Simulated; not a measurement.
## Molecular dynamics of Eu2PdSi3 (part 8 of 8)

Eu2PdSi3 (disordered cell, 18 atoms in the cell); DFT PBE, scalar-relativistic, plane waves, PAW, spin-polarised; cutoff 420 eV, 1×1×1 k-mesh, Gaussian smearing of 0.1 eV, collinear spins. The structure derives from an entry of the Crystallography Open Database. It belongs to a series of runs on one base structure; here: melt, thermostat set to 2760 K.

Geometry of the input (Å; fractional positions):
```
7.6145  0.0000  0.0000
0.0000  7.6145  0.0000
0.0000  0.0000  7.6145
Eu 0.1817  0.1862  0.2146
Eu 0.6818  0.3843  0.3791
Eu 0.0755  0.7598  0.3923
Eu 0.2882  0.4293  0.7080
Eu 0.5616  0.6586  0.0053
Eu 0.7352  0.2115  0.8501
Pd 0.4194  0.0816  0.5430
Pd 0.7272  0.9675  0.1932
Pd 0.1761  0.7895  0.8556
Si 0.9013  0.8452  0.9703
Si 0.1140  1.0603  0.6611
Si 0.9027  0.5577  0.7047
Si 0.6478  0.7345  0.6334
Si 0.3551  0.0568  0.8671
Si 0.7717  0.0073  0.4994
Si 0.4868  0.8251  0.3626
Si 0.2214  0.5566  0.0884
Si 0.9244  0.5204  1.0317
```

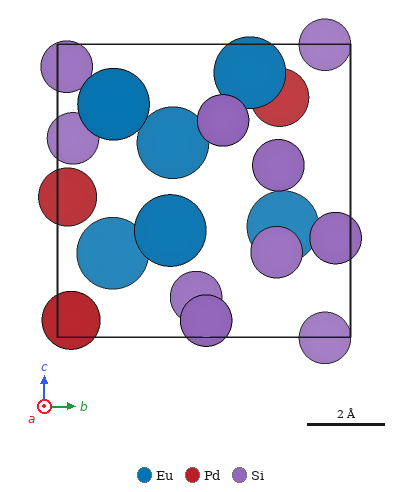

**Figure 1.** The geometry at step 164 of the log (spheres-only view of the cell of the calculation, along the a axis).

**Trajectory as extended XYZ, continued**
```
18
Lattice="7.6145 0.0000 0.0000 0.0000 7.6145 0.0000 0.0000 0.0000 7.6145" Properties=species:S:1:pos:R:3:forces:R:3 step=141 time_fs=423.0 energy=-79240.60712 temperature=4237.5 pressure_GPa=4.34
Eu    0.7972    1.1500    2.0747    0.3889   1.0011   0.0163
Eu    5.3143    2.8530    2.8652   -1.3410  -0.3148   0.2022
Eu    0.4799    5.8631    2.6591    1.5943  -0.9917  -0.2526
Eu    2.7080    3.0003    5.0120   -0.2013   0.1435   0.5054
Eu    4.6826    5.0691   -0.5676   -0.3499  -0.5002   0.3381
Eu    6.2274    1.3271    6.2134    1.2392   0.6996  -2.3089
Pd    3.3618    0.3078    3.7472    1.7247   1.0863  -2.2226
Pd    5.4630    7.8513    0.6410   -0.6149  -1.7544   2.2891
Pd    1.7340    5.7413    6.2864   -0.0489  -0.9779   0.6514
Si    7.3830    6.0475    7.6057    0.0086   0.6340  -0.9746
Si    1.8265    7.6389    5.1172   -3.2814   0.1298   1.2090
Si    7.4123    3.9369    4.8537    0.6087  -0.3959   0.9554
Si    6.2459    5.8144    4.6074   -0.9448  -1.0933   2.4707
Si    3.4584   -0.0435    6.7664   -0.8056   1.3850   0.4974
Si    5.4393   -0.4668    3.1220    1.2638   1.8692  -2.5087
Si    3.7145    5.6768    2.7908   -1.0767  -1.3045   0.1926
Si    2.0754    3.5819    0.9513   -0.0885   0.8025  -0.5933
Si    6.8258    3.7860    8.3061    1.9251  -0.4184  -0.4671
18
Lattice="7.6145 0.0000 0.0000 0.0000 7.6145 0.0000 0.0000 0.0000 7.6145" Properties=species:S:1:pos:R:3:forces:R:3 step=146 time_fs=438.0 energy=-79239.49032 temperature=2828.1 pressure_GPa=4.04
Eu    0.7940    1.2538    2.1590    0.3483   0.8922  -0.0653
Eu    5.2817    2.7962    2.8597   -1.2391   0.7494  -0.5263
Eu    0.4820    5.8990    2.7426    1.8822  -0.5489  -1.8161
Eu    2.6275    3.0375    5.0632    0.0632   0.0024   0.5630
Eu    4.7114    5.0839   -0.5944   -1.6657   0.7413  -0.8632
Eu    6.2607    1.3797    6.1304    1.3722   1.0033  -2.5898
Pd    3.3705    0.3920    3.6423   -2.2627   1.2179  -0.2935
Pd    5.5597    7.9229    0.5757   -0.6383  -1.6748   2.8006
Pd    1.8691    5.7593    6.2120   -0.5443  -1.7105   1.5235
Si    7.4241    6.3230    7.5493    0.3590  -0.2775  -0.5000
Si    1.8784    7.6875    5.2678   -1.6110   1.3200  -0.1273
Si    7.4305    3.9326    4.6842   -0.0258  -0.2779   0.9176
Si    6.2735    5.9317    4.5287   -2.0215  -0.8179   2.5777
Si    3.6096    0.0547    6.8215   -1.6347   1.2850   0.1838
Si    5.3133   -0.1767    3.1098    3.6312  -1.2369  -2.3978
Si    3.4599    5.6734    2.7537    0.2579  -0.6329   0.2657
Si    2.2731    3.4858    0.8939    0.2605   0.9940  -0.4751
Si    6.6411    3.8739    8.0448    3.4687  -1.0283   0.8224
18
Lattice="7.6145 0.0000 0.0000 0.0000 7.6145 0.0000 0.0000 0.0000 7.6145" Properties=species:S:1:pos:R:3:forces:R:3 step=151 time_fs=453.0 energy=-79239.90321 temperature=2833.5 pressure_GPa=3.88
Eu    0.8263    1.3226    2.2125    0.1529   0.7574  -0.1537
Eu    5.1982    2.7750    2.8650   -0.6270   1.4897  -0.6808
Eu    0.5291    5.9538    2.8291    0.8701  -0.5715  -1.0811
Eu    2.5823    3.0602    5.0761    0.2002  -0.2981   0.3521
Eu    4.7159    5.0734   -0.6737   -1.0952   0.2966  -0.0162
Eu    6.2785    1.4539    6.0774    1.0157   0.8680  -2.5541
Pd    3.3288    0.4290    3.5748   -1.8629  -0.0276   0.4963
Pd    5.6848    7.9305    0.5282   -1.4564  -1.2548   2.2878
Pd    1.9083    5.7550    6.1539   -1.0150  -2.9987   1.8397
Si    7.4822    6.5476    7.5376    0.7775  -0.9591  -0.4807
Si    1.9116    7.7202    5.4557   -2.8712   3.0712  -3.0621
Si    7.4655    4.0246    4.8541   -0.3952  -0.0389   0.8424
Si    6.1141    5.9521    4.6332   -1.5281  -0.1290   0.3982
Si    3.5260    0.0149    6.7982    1.3635   1.3979   2.1210
Si    5.3150   -0.0502    2.9195    2.5833  -2.1595  -0.9664
Si    3.3692    5.4678    2.5817    0.5207  -0.1115   0.3872
Si    2.4504    3.3901    0.9336    0.4273   1.3108  -0.2754
Si    6.7561    3.9025    7.9756    2.9399  -0.6427   0.5457
18
Lattice="7.6145 0.0000 0.0000 0.0000 7.6145 0.0000 0.0000 0.0000 7.6145" Properties=species:S:1:pos:R:3:forces:R:3 step=155 time_fs=465.0 energy=-79241.59574 temperature=2545.0 pressure_GPa=2.29
Eu    0.8772    1.3751    2.1989    0.1467   0.4163  -0.1461
Eu    5.1643    2.8286    2.8565   -0.2349   0.6239  -0.6179
Eu    0.5642    5.9517    2.8624    0.5721  -0.6270  -0.3929
Eu    2.5151    3.0811    5.0685    0.4624  -0.3581   0.0893
Eu    4.6746    5.0451   -0.7017   -0.8292   0.5474   0.3763
Eu    6.2792    1.5265    6.0775    0.7785   0.7530  -2.7602
Pd    3.3094    0.3625    3.5959    0.0695  -0.2094  -0.3913
Pd    5.7597    7.9420    0.5028   -1.5067  -1.1584   1.4235
Pd    1.8811    5.7614    6.1472   -0.9934  -1.0641   1.1168
Si    7.6181    6.6944    7.5776    0.8992  -1.1479  -0.5301
Si    1.8273    7.8327    5.3507   -1.5947   1.1565  -1.1831
Si    7.4783    4.1169    5.1830   -0.4743   0.4174   0.8882
Si    6.0126    5.8836    4.6045   -1.5701   0.1595  -0.8681
Si    3.4176    0.0660    6.9050    0.2832   1.0854   1.2463
Si    5.4024   -0.1644    2.7263    0.3823  -1.4735   0.9328
Si    3.3641    5.4469    2.4570    0.5351   0.0244   0.6873
Si    2.5813    3.4024    1.0003    0.4163   1.2350  -0.1315
Si    6.8176    3.9221    7.9121    2.6581  -0.3804   0.2606
18
Lattice="7.6145 0.0000 0.0000 0.0000 7.6145 0.0000 0.0000 0.0000 7.6145" Properties=species:S:1:pos:R:3:forces:R:3 step=160 time_fs=480.0 energy=-79243.13371 temperature=2406.3 pressure_GPa=0.69
Eu    0.9423    1.4293    2.1557    0.2091   0.2641   0.0164
Eu    5.1194    2.9025    2.7970    0.2067  -0.0577  -0.3976
Eu    0.6302    5.8938    2.8739    0.0025  -0.6419   0.1197
Eu    2.5146    3.0641    5.0732    0.1652  -0.1531   0.1697
Eu    4.6011    5.0140   -0.7198    0.3854   0.7538   0.8121
Eu    6.3143    1.5056    6.0613    0.5264   0.8179  -2.5366
Pd    3.3406    0.3154    3.6502    0.4237  -0.1911  -0.5326
Pd    5.7808    7.9471    0.5099   -0.7434  -1.1051   0.1804
Pd    1.7944    5.7388    6.1883   -0.2775   0.0803  -0.1065
Si    7.8781    6.8600    7.5581   -0.1623  -0.4053  -0.0389
Si    1.6720    7.9695    5.2513   -0.5636  -0.4980   0.1878
Si    7.4558    4.1930    5.4922   -0.4661   0.8541   0.1683
Si    5.8072    5.8379    4.5305   -0.7372  -0.3672  -1.2851
Si    3.2965    0.1515    7.0155   -0.3580   0.7687   0.3272
Si    5.4629   -0.3057    2.5925   -0.5430  -0.9563   2.1865
Si    3.4452    5.5970    2.3711    0.5745  -0.0612   0.8994
Si    2.7258    3.4944    1.0367   -0.1650   1.0327  -0.0374
Si    6.9684    3.9288    7.9833    1.5227  -0.1348  -0.1327
18
Lattice="7.6145 0.0000 0.0000 0.0000 7.6145 0.0000 0.0000 0.0000 7.6145" Properties=species:S:1:pos:R:3:forces:R:3 step=164 time_fs=492.0 energy=-79243.15875 temperature=2328.4 pressure_GPa=1.04
Eu    0.9843    1.4349    2.1819    0.1631   0.4936  -0.1372
Eu    5.0160    2.9310    2.7716    0.9138  -0.4619  -0.1143
Eu    0.6416    5.8571    2.8725    0.2574  -0.7978   0.2081
Eu    2.5538    3.0004    5.0529   -0.3085   0.5046   0.6492
Eu    4.5856    4.9984   -0.7421    0.8743   1.1231   0.8914
Eu    6.3533    1.4579    6.0532    0.6270   1.3741  -3.0435
Pd    3.3538    0.2635    3.6429    0.2548  -0.0870  -0.4930
Pd    5.7477    7.9683    0.4388   -0.9524  -1.6095   1.5486
Pd    1.7415    5.7754    6.2305    0.0826  -0.1850  -0.9325
Si    8.0190    6.9491    7.5977   -0.7746   0.1655   0.3456
Si    1.6393    8.0183    5.1659   -0.7100  -1.1062   0.4807
Si    7.3582    4.3022    5.6323    0.3202   0.3384  -0.2856
Si    5.6418    5.7391    4.4660   -0.5129  -0.3911  -1.2950
Si    3.1699    0.2404    7.0279    0.0591   0.3520   0.2984
Si    5.4001   -0.3878    2.5753    0.7745   0.2199   1.0635
Si    3.6548    5.6934    2.2089   -0.7856  -0.5955   1.1385
Si    2.8751    3.6016    1.0422   -1.1317   0.6813  -0.0233
Si    7.1018    3.8628    8.0458    0.8487  -0.0185  -0.2994
18
Lattice="7.6145 0.0000 0.0000 0.0000 7.6145 0.0000 0.0000 0.0000 7.6145" Properties=species:S:1:pos:R:3:forces:R:3 step=169 time_fs=507.0 energy=-79241.93490 temperature=3427.7 pressure_GPa=3.86
Eu    0.9979    1.4333    2.1388    0.2716   0.8441   0.0516
Eu    4.9395    2.8907    2.7560    1.2738  -0.5927   0.0427
Eu    0.6686    5.7801    2.9423   -0.1146  -0.8252  -0.2780
Eu    2.5660    2.9492    5.0618   -0.6780   0.2440   1.0155
Eu    4.6395    5.0544   -0.7114    1.4606   1.5344   0.2263
Eu    6.4160    1.4576    6.0642    1.2226   2.2037  -4.2624
Pd    3.3201    0.2352    3.6448    0.9850   0.0458  -1.2885
Pd    5.6938    8.0820    0.3580   -1.7339  -2.2263   3.3550
Pd    1.7823    5.7622    6.3153   -0.3778   0.1386  -0.7784
Si    8.0468    7.0360    7.7136   -0.5603  -0.4432  -0.1543
Si    1.6159    7.8198    4.9946   -1.6931  -0.0504   1.7062
Si    7.3233    4.5522    5.6357    0.4904  -0.5507  -0.0602
Si    5.3611    5.7093    4.3540   -0.1850  -0.9141  -0.6487
Si    3.0081    0.3879    6.9192    0.4978  -0.1828   0.5247
Si    5.2341   -0.4777    2.5261    3.2970   2.3124   0.0705
Si    3.7406    5.6941    2.0316   -1.5331  -0.2422   1.7383
Si    3.0204    3.8839    1.0827   -2.9200  -1.5430  -0.6137
Si    7.3586    3.8679    8.0413    0.2971   0.2477  -0.6468
18
Lattice="7.6145 0.0000 0.0000 0.0000 7.6145 0.0000 0.0000 0.0000 7.6145" Properties=species:S:1:pos:R:3:forces:R:3 step=173 time_fs=519.0 energy=-79241.30027 temperature=3098.4 pressure_GPa=4.17
Eu    1.0606    1.4393    2.1549    0.1346   0.7863   0.1489
Eu    4.8987    2.8846    2.7356    1.1297  -0.4562   0.0154
Eu    0.7238    5.7012    2.9886   -0.2465  -0.4377  -0.8727
Eu    2.5457    2.9490    5.1174   -0.6860   0.3108   0.9934
Eu    4.7073    5.1123   -0.6746    1.4074   1.3803  -0.1765
Eu    6.4428    1.5064    6.0584    1.3442   2.3025  -4.2391
Pd    3.3034    0.2250    3.5984   -0.2712   0.3880  -0.1828
Pd    5.6311    8.2092    0.3520   -1.8795  -2.1874   3.5952
Pd    1.8028    5.7121    6.3741   -0.3280   0.7596  -0.5405
Si    8.0836    7.1737    7.6721   -0.3146  -0.6997  -0.3378
Si    1.5586    7.8220    4.9877   -1.0015  -0.0713   2.0149
Si    7.3460    4.7715    5.5562    0.0125  -1.2540   0.5763
Si    5.0973    5.7430    4.1856   -0.1385  -1.9777   1.2480
Si    2.8958    0.5882    7.0052    0.3890  -0.7049   0.0322
Si    5.1242   -0.4441    2.5398    4.1981   2.9751  -1.8795
Si    3.7528    5.6425    1.9409   -0.2563   1.2391   2.4074
Si    2.9427    3.9299    1.1100   -3.4418  -2.8989  -1.6912
Si    7.6628    3.8884    8.0536   -0.0519   0.5464  -1.1116
18
Lattice="7.6145 0.0000 0.0000 0.0000 7.6145 0.0000 0.0000 0.0000 7.6145" Properties=species:S:1:pos:R:3:forces:R:3 step=178 time_fs=534.0 energy=-79242.66790 temperature=3047.1 pressure_GPa=2.87
Eu    1.1752    1.4388    2.1288   -0.0056   0.2335   0.5446
Eu    4.8664    2.8661    2.6830    0.7496  -0.1433  -0.1159
Eu    0.7627    5.6585    2.9712    0.2235   0.0013  -1.1301
Eu    2.5663    2.9623    5.1915   -0.5129   0.7424   0.3811
Eu    4.7856    5.1871   -0.6505    1.0681   0.9978  -1.1300
Eu    6.4745    1.5746    6.0701    0.6001   2.2349  -3.5120
Pd    3.2889    0.1539    3.6553    0.2148  -0.2484   0.3052
Pd    5.5050    8.3007    0.4040   -1.5589  -0.8688   0.9279
Pd    1.8300    5.6647    6.4122   -0.3362   1.1115   0.1565
Si    7.9994    7.3325    7.5895    0.2684  -1.1968  -0.5950
Si    1.3774    7.9205    5.1054   -0.1635  -0.6637   0.2928
Si    7.4578    4.8357    5.4585   -0.5288  -1.3164   0.8496
Si    4.7688    5.5689    4.0287   -0.1929  -0.2292   0.8008
Si    2.7183    0.8263    6.9482    0.9640  -1.3386   0.6340
Si    5.2466   -0.2136    2.4094    1.1670   0.4178   1.7619
Si    3.9706    5.6065    1.8408   -0.1986  -0.0552   1.8721
Si    2.7564    3.8180    1.0300   -1.1789  -0.4719  -1.2015
Si    7.9401    3.8598    7.9405   -0.5795   0.7928  -0.8421
18
Lattice="7.6145 0.0000 0.0000 0.0000 7.6145 0.0000 0.0000 0.0000 7.6145" Properties=species:S:1:pos:R:3:forces:R:3 step=182 time_fs=546.0 energy=-79242.20286 temperature=3213.2 pressure_GPa=3.66
Eu    1.2440    1.3992    2.1020   -0.3916  -0.1105   0.4320
Eu    4.8267    2.8703    2.6526    1.0548  -0.7244  -0.0439
Eu    0.7777    5.6478    2.9961    0.3569   0.0705  -1.0598
Eu    2.6669    2.9847    5.2359   -0.7156   0.7341  -0.1557
Eu    4.7829    5.2407   -0.6578    0.9452   0.6393  -1.5234
Eu    6.4770    1.5889    6.1118   -0.0955   2.5019  -3.3075
Pd    3.3103    0.1158    3.6808    0.5851  -0.4616   0.3863
Pd    5.4046    8.3431    0.4595   -1.7378  -0.1288  -1.3066
Pd    1.8529    5.6219    6.4739   -0.6119   0.9304  -0.0333
Si    7.9449    7.3271    7.4269    0.5668  -1.2915   0.1694
Si    1.2505    7.9381    5.1636    0.7150  -0.6685  -0.6329
Si    7.3892    4.7841    5.4465    0.0774  -0.8365   0.8330
Si    4.7274    5.3607    3.9173    0.0420   0.7831   3.0614
Si    2.7233    0.8843    6.8818    1.0789  -1.8192   1.0056
Si    5.4284   -0.0454    2.4104   -0.1533  -1.2628   3.8706
Si    4.1976    5.5160    1.8555   -0.3730   0.9856  -0.0139
Si    2.7289    3.6989    0.9910   -0.3098   0.0449  -1.2650
Si    8.0930    3.8998    7.8651   -1.0338   0.6136  -0.4161
18
Lattice="7.6145 0.0000 0.0000 0.0000 7.6145 0.0000 0.0000 0.0000 7.6145" Properties=species:S:1:pos:R:3:forces:R:3 step=187 time_fs=561.0 energy=-79242.67560 temperature=2402.6 pressure_GPa=2.83
Eu    1.2891    1.3908    2.0534   -0.5665  -0.1775   0.0441
Eu    4.8309    2.8425    2.5922    1.3851  -0.8608   0.5403
Eu    0.7798    5.6957    3.0209    0.3244  -0.2026  -1.1653
Eu    2.7234    3.0253    5.2499   -0.9376   0.5880  -0.2645
Eu    4.7466    5.2960   -0.6940    1.2303   0.5651  -1.3274
Eu    6.4829    1.6288    6.1470   -0.4056   2.5605  -2.9388
Pd    3.3708    0.0860    3.6512    0.4272  -0.4919   0.4867
Pd    5.2932    8.4051    0.4747   -1.6004  -1.1484   0.3942
Pd    1.9020    5.6628    6.6339   -0.2880   0.8014  -0.4596
Si    7.9013    7.2568    7.2336    0.3730  -1.1763   0.8549
Si    1.2401    7.9510    5.1079    1.2350  -0.1601  -0.4406
Si    7.3554    4.7774    5.4660    0.4088  -0.4448   0.9539
Si    4.6505    5.2328    3.9760   -0.1100   1.0435   2.6386
Si    2.8597    0.8911    6.8155    0.7781  -1.9735   0.9770
Si    5.6102    0.0092    2.6128   -0.3590  -0.8589   1.0424
Si    4.3588    5.4812    1.8782   -0.0111   1.5855  -0.3010
Si    2.9009    3.5232    0.8298   -0.9864   0.2260  -1.4901
Si    8.2215    3.9300    7.7078   -0.8973   0.1248   0.4554
```

**Results in brief**

| quantity | value |
| --- | --- |
| outcome | finished |
| mean temperature over the second half | 2844 K |
| trajectory | 187 steps, 561 fs |
| ensemble | nvt_langevin |
| temperature in the input | 2760 K |
| time step | 3.0 fs |
| electrons treated | 192 |
| potential energy (free energy of the electrons) (last step) | −79242.6756 eV |
| Fermi energy (last step) | 9.799 eV |
| gap on the k-point mesh (last step) | 0.14 eV |
| net moment of the cell (last step) | 42.00 μB |
| integrated absolute moment (last step) | 42.77 μB |
| pressure (without the kinetic term) (last step) | 1.48 GPa |
| largest force (length of the vector) (last step) | 3.919 eV/Å |
| hardware | 8 threads of Arm Neoverse V2, 24 GiB of memory available, shared host |
| wall time | 9 min (CPU time 65 min) |
| peak memory | 0.83 GiB |

**Notes**

The k-point mesh is coarse (a preliminary or cheap run), so energies and forces are approximate. The electronic state found may not be the lowest one. The program warns: the SCF threshold is loose for the printed forces; the SCF threshold is looser than advised for the printed stress. The mesh needn't hold the band edges, so the true gap of this method can differ.
